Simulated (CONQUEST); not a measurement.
# ZrAs: single-point calculation

ZrAs (P1, 16 atoms in the cell), computed with Kohn-Sham DFT of a periodic cell, PBEsol, PseudoDojo NC PBEsol, no spin polarisation (CONQUEST 1.3).

The structure derives from an entry of the Crystallography Open Database. It belongs to a series of runs on one base structure; here: atoms moved at random by about 0.05 A.

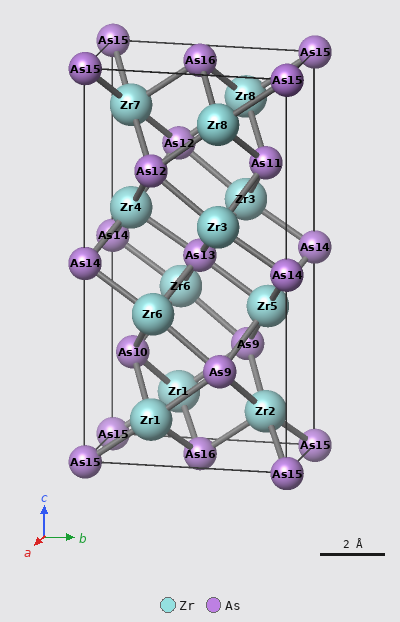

*The structure as given in the input (ball-and-stick view of the cell of the calculation, seen slightly off an axis; atoms are numbered from 1 in the order of the input).*

Near neighbours in the crystal (not all of them lie inside the picture): Zr has 6 As at 2.58 to 2.83 Å; As has 6 Zr at 2.58 to 2.83 Å.

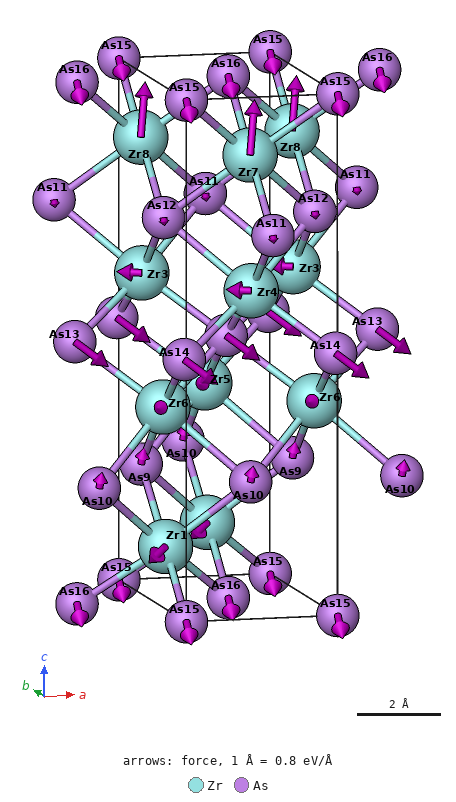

*Forces on the atoms as pink arrows (ball-and-stick view of the cell of the calculation, seen slightly off an axis; bonded neighbours outside the cell are drawn too; atoms are numbered from 1 in the order of the input).*

The largest act on Zr7, Zr8 (1.12 eV/Å); As13, As14 (0.85 eV/Å); As15, As16 (0.70 eV/Å); Zr1, Zr2 (0.60 eV/Å), among others. The geometry is not a stationary point of this energy.

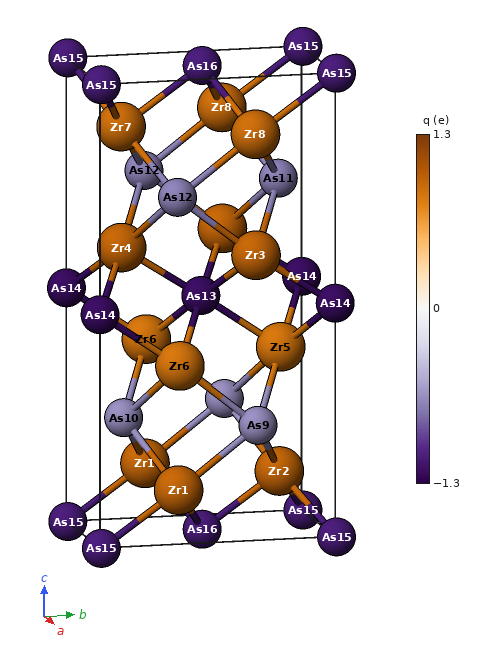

*Mulliken charges, as the colour of each atom (ball-and-stick view of the cell of the calculation, seen slightly off an axis; atoms are numbered from 1 in the order of the input).*

By element: Zr +0.86 to +0.95 and As −1.19 to −0.65 e.

The input and output of the run follow.

## The input
```
IO.Title ZrAs
IO.Coordinates coords.dat
IO.FractionalAtomicCoords T
IO.Iprint 2
IO.Iprint_init 1
General.NumberOfSpecies 2
General.PseudopotentialType hamann
AtomMove.TypeOfRun static
AtomMove.FullStress T
Grid.GridCutoff 120
DM.SolutionMethod diagon
Diag.MPMesh T
Diag.GammaCentred T
Diag.MPMeshX 7
Diag.MPMeshY 4
Diag.MPMeshZ 2
Diag.kT 0.00183747
minE.SCTolerance 1e-6
SC.MaxIters 100
IO.AtomChargeOutput T
SC.KerkerPreCondition T
SC.KerkerFactor 0.3
SC.LinearMixingFactor 0.3
%block ChemicalSpeciesLabel
1 91.220 Zr
2 74.920 As
%endblock
```

Run as:
```bash
OMP_NUM_THREADS=1 Conquest
```

## Output
```
Simulation cell dimensions:     7.1885 a0 x    12.4509 a0 x    24.3151 a0

      Atomic coordinates (a0)
         Atom         X         Y         Z  Species
            1    0.0880    4.1407    2.8508        1
            2    3.6823   10.3661    2.8508        1
            3    0.0212    8.2579   14.9573        1
            4    3.6154    2.0325   14.9573        1
            5    3.5810   10.4624    9.3408        1
            6    7.1752    4.2369    9.3408        1
            7    3.5629    2.0166   21.2901        1
            8    7.1571    8.2421   21.2901        1
            9    0.0206    8.3608    6.0324        2
           10    3.6149    2.1354    6.0324        2
           11    3.5775   10.3362   18.1866        2
           12    7.1718    4.1108   18.1866        2
           13    3.5119    6.2503   12.2185        2
           14    7.1061    0.0249   12.2185        2
           15    0.0327    0.0667   24.2995        2
           16    3.6269    6.2922   24.2995        2

         Monkhorst-Pack mesh:   7 x   4 x   2 gamma-centred
        This calculation includes non-local pseudopotentials,
         with a maximum core radius of      8.21534024

    Job title: ZrAs
    Job to be run: static calculation

    Ground state search:
      Support functions represented with PAO basis
      1:1 PAO to SF mapping
      Non-spin-polarised electrons
      Solving for the K matrix using diagonalisation
      Using Fermi-Dirac smearing

    Integration grid size:     36 x   64 x  120

    Integration grid spacing:  0.200 a0 x 0.195 a0 x 0.203 a0

    Number of species:  2
    --------------------------------------------------------
    |   #  mass (au)  Charge (e)  SF Rad (a0)  NSF  Label  |
    --------------------------------------------------------
    |   1     91.220      12.000        8.510   19  Zr     |
    |   2     74.920      15.000        7.092   18  As     |
    --------------------------------------------------------
          SCF tolerance:                 0.00000100
          SCF iterations:               100

    LibXC version:  6. 2. 2
    Using the GGA functional Perdew, Burke & Ernzerhof SOL
    Using the GGA functional Perdew, Burke & Ernzerhof SOL

           radial cut-off to be used is taken to be max PAO cut-off radius for this species:    8.215340

           greatest ang. mom. for making density from PAOs:  2

           radial cut-off to be used is taken to be max PAO cut-off radius for this species:    6.879799

           greatest ang. mom. for making density from PAOs:  2
    Minimum blocs/proc is     4320. Maximum blocs/proc is     4320
    set_atom_dens: In set_atomic_density, electrons :     216.000000000000
 matrix_size & matrix_size_padH =          296         296

    Screened ion int: energy:    -942.600395031508 Ha

    new_SC_potl: Starting.  Tolerance:  0.10000E-05

    PulayMixSC: Starting Pulay mixing, A_up =  0.300 A_dn =  0.300
    PulayMixSC: Spin non-polarised calculation.
    PulayMixSC: with Kerker preconditioning, q0 =  0.300
          Harris-Foulkes Energy            :     -1252.829730343557458 Ha
          GroundState Energy (E-(1/2)TS)   :     -1252.830577385023616 Ha
          Free Energy (E-TS)               :     -1252.831424426489548 Ha
          DFT Total Energy                 :     -1252.681491160530641 Ha
          Total number of electrons        :       215.999999999999886
    PulayMixSC: Pulay iteration     1 residual:              0.75677E-03
          Harris-Foulkes Energy            :     -1252.807567488487393 Ha
          GroundState Energy (E-(1/2)TS)   :     -1252.808431327903691 Ha
          Free Energy (E-TS)               :     -1252.809295167319988 Ha
          DFT Total Energy                 :     -1252.709829452253416 Ha
          Total number of electrons        :       216.000070852157734
    PulayMixSC: Pulay iteration     2 residual:              0.61133E-03
          Harris-Foulkes Energy            :     -1252.766653361300087 Ha
          GroundState Energy (E-(1/2)TS)   :     -1252.767564321543205 Ha
          Free Energy (E-TS)               :     -1252.768475281786550 Ha
          DFT Total Energy                 :     -1252.765334540462391 Ha
          Total number of electrons        :       216.000312008657261
    PulayMixSC: Pulay iteration     3 residual:              0.14583E-03
          Harris-Foulkes Energy            :     -1252.766598830480689 Ha
          GroundState Energy (E-(1/2)TS)   :     -1252.767510487138225 Ha
          Free Energy (E-TS)               :     -1252.768422143795760 Ha
          DFT Total Energy                 :     -1252.765404365244194 Ha
          Total number of electrons        :       216.000217910807379
    PulayMixSC: Pulay iteration     4 residual:              0.60579E-04
          Harris-Foulkes Energy            :     -1252.766319861749253 Ha
          GroundState Energy (E-(1/2)TS)   :     -1252.767239068601612 Ha
          Free Energy (E-TS)               :     -1252.768158275453970 Ha
          DFT Total Energy                 :     -1252.765861918415794 Ha
          Total number of electrons        :       216.000229029700904
    PulayMixSC: Pulay iteration     5 residual:              0.27023E-04
          Harris-Foulkes Energy            :     -1252.766242890652848 Ha
          GroundState Energy (E-(1/2)TS)   :     -1252.767161550319543 Ha
          Free Energy (E-TS)               :     -1252.768080209986238 Ha
          DFT Total Energy                 :     -1252.766119972274282 Ha
          Total number of electrons        :       216.000245500564716
    PulayMixSC: Pulay iteration     6 residual:              0.10054E-04
          Harris-Foulkes Energy            :     -1252.766230403580721 Ha
          GroundState Energy (E-(1/2)TS)   :     -1252.767149750953877 Ha
          Free Energy (E-TS)               :     -1252.768069098327032 Ha
          DFT Total Energy                 :     -1252.766160431594017 Ha
          Total number of electrons        :       216.000245465801441
    PulayMixSC: Pulay iteration     7 residual:              0.76277E-05
          Harris-Foulkes Energy            :     -1252.766219842379996 Ha
          GroundState Energy (E-(1/2)TS)   :     -1252.767139482763696 Ha
          Free Energy (E-TS)               :     -1252.768059123147623 Ha
          DFT Total Energy                 :     -1252.766203910187869 Ha
          Total number of electrons        :       216.000240418072167
    PulayMixSC: Pulay iteration     8 residual:              0.28665E-05
          Harris-Foulkes Energy            :     -1252.766218979090581 Ha
          GroundState Energy (E-(1/2)TS)   :     -1252.767138718933438 Ha
          Free Energy (E-TS)               :     -1252.768058458776295 Ha
          DFT Total Energy                 :     -1252.766210035489621 Ha
          Total number of electrons        :       216.000240248465019
    PulayMixSC: Pulay iteration     9 residual:              0.20812E-05
          Harris-Foulkes Energy            :     -1252.766218376335701 Ha
          GroundState Energy (E-(1/2)TS)   :     -1252.767138200748605 Ha
          Free Energy (E-TS)               :     -1252.768058025161281 Ha
          DFT Total Energy                 :     -1252.766213067162425 Ha
          Total number of electrons        :       216.000241139797652
    PulayMixSC: Pulay iteration    10 residual:              0.16299E-05
          Harris-Foulkes Energy            :     -1252.766217314649566 Ha
          GroundState Energy (E-(1/2)TS)   :     -1252.767137312531077 Ha
          Free Energy (E-TS)               :     -1252.768057310412587 Ha
          DFT Total Energy                 :     -1252.766216248428009 Ha
          Total number of electrons        :       216.000243488555839
    PulayMixSC: Pulay iteration    11 residual:              0.59434E-06
    PulayMixSC: Reached SCF tolerance of  0.59434E-06 after     11 iterations
      | Number of electrons      =       216.000243
      |* band energy as 2Tr[K.H] =      -239.786448488945410 Ha
      |  screened ion-ion energy =      -942.600395031507674 Ha
      |  Ha correction           =         3.115252832846748 Ha
      |  XC correction           =       -73.494631230048682 Ha
      | GS Energy as E-(1/2)TS   =     -1252.767137312531077 Ha
      | Free Energy as E-TS      =     -1252.768057310412587 Ha
      |* Harris-Foulkes energy   =     -1252.766217314649566 Ha
      |* DFT total energy        =     -1252.766216248428009 Ha
      |  estimated accuracy      =        -0.000001066221557 Ha

    force: Forces on atoms (Ha/a0)
    force:  Atom   X              Y              Z
    force:     1  -0.0047334689   0.0074719334  -0.0074970554
    force:     2  -0.0047334689   0.0074719334  -0.0074970554
    force:     3  -0.0089100592   0.0047213553   0.0001476446
    force:     4  -0.0089100592   0.0047213553   0.0001476446
    force:     5  -0.0034125869  -0.0053171951   0.0004925180
    force:     6  -0.0034125869  -0.0053171951   0.0004925180
    force:     7   0.0035730526   0.0069428799   0.0203288900
    force:     8   0.0035730526   0.0069428799   0.0203288900
    force:     9   0.0007658251  -0.0013005747   0.0065223996
    force:    10   0.0007658251  -0.0013005747   0.0065223996
    force:    11   0.0004315113  -0.0001060633  -0.0032654236
    force:    12   0.0004315113  -0.0001060633  -0.0032654236
    force:    13   0.0130244699  -0.0014168469  -0.0100615008
    force:    14   0.0130244699  -0.0014168469  -0.0100615008
    force:    15  -0.0010242931  -0.0114956222  -0.0072289182
    force:    16  -0.0010242931  -0.0114956222  -0.0072289182

    force: Maximum force :        0.02032889(Ha/a0) on atom         8 in z direction
    force: Force Residual:        0.01257255 Ha/a0
    force: Total stress:          0.23776496    -0.04180090     0.14480274 GPa
                            -0.04180090     0.93698271    -0.25293085
                             0.14480274    -0.25293085    -0.00328769
    force: Average pressure:     -0.39048666 GPa

    force: Finished force
    get_E_and_F: Change in energy during last step of electronic optimisation:  0.10617E-05

    BIBLIOGRAPHY: Please consider citing the following references in the conquest.bib file

    CONQUEST:         Bowler2002pt, Miyazaki2004, Nakata2020
    Basis:            Bowler2019
    DM:               Bowler:2006xr
    Pseudopotentials: Hamann2013, Bowler2019
    XC references from LibXC:
```

## File coords.dat
```
    7.1885181781     0.0000000000     0.0000000000
    0.0000000000    12.4508787156     0.0000000000
    0.0000000000     0.0000000000    24.3151060456
16
  0.0122430000   0.3325630000   0.1172450000 1 T T T
  0.5122430000   0.8325630000   0.1172450000 1 T T T
  0.0029455000   0.6632405000   0.6151440000 1 T T T
  0.5029455000   0.1632405000   0.6151440000 1 T T T
  0.4981505000   0.8402925000   0.3841580000 1 T T T
  0.9981505000   0.3402925000   0.3841580000 1 T T T
  0.4956335000   0.1619675000   0.8755930000 1 T T T
  0.9956335000   0.6619675000   0.8755930000 1 T T T
  0.0028700000   0.6715060000   0.2480910000 2 T T T
  0.5028700000   0.1715060000   0.2480910000 2 T T T
  0.4976750000   0.8301610000   0.7479550000 2 T T T
  0.9976750000   0.3301610000   0.7479550000 2 T T T
  0.4885370000   0.5020000000   0.5025050000 2 T T T
  0.9885370000   0.0020000000   0.5025050000 2 T T T
  0.0045420000   0.0053610000   0.9993590000 2 T T T
  0.5045420000   0.5053610000   0.9993590000 2 T T T
```

## Results in brief

- outcome: converged
- space group (tolerance 0.01 Å): P1 (1)
- electrons treated: 216
- free energy: −34089.5555 eV
- Fermi energy: −5.598 eV
- gap on the k-point mesh: none (metallic)
- pressure: −0.39 GPa
- largest force (length of the vector): 1.120 eV/Å
- hardware: 1 thread of Intel Xeon (Sapphire Rapids), 32 GiB of memory available, shared host
- wall time: 5.6 min
- peak memory: 3 GiB
